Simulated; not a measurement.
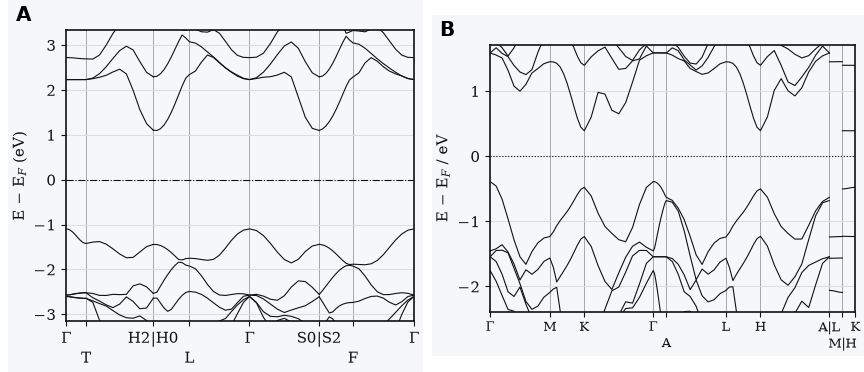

Two computed band structures (energies from the Fermi level, put mid-gap where there is a gap).

**Match each plot to its system.**
1. WSeS, space group P3m1, 6 atoms in the cell; PBE, the program
2. HfNCl, space group R-3m (No. 166), 6 atoms in the cell; PBE, the program

A is 2 (HfNCl: gap 2.2 eV, path Γ–T–H2|H0–L–Γ–S0|S2–F–Γ); B is 1 (WSeS: gap 0.8 eV, path Γ–M–K–Γ–A–L–H–A|L–M|H–K).

Cost: of two timed runs behind this (PBE band structure; inputs of 6 atoms), the shorter took 6.1 s of wall time and the longer 11 s, on 4 threads of Arm Neoverse V1. The hosts were shared with other jobs. The program was a development build.
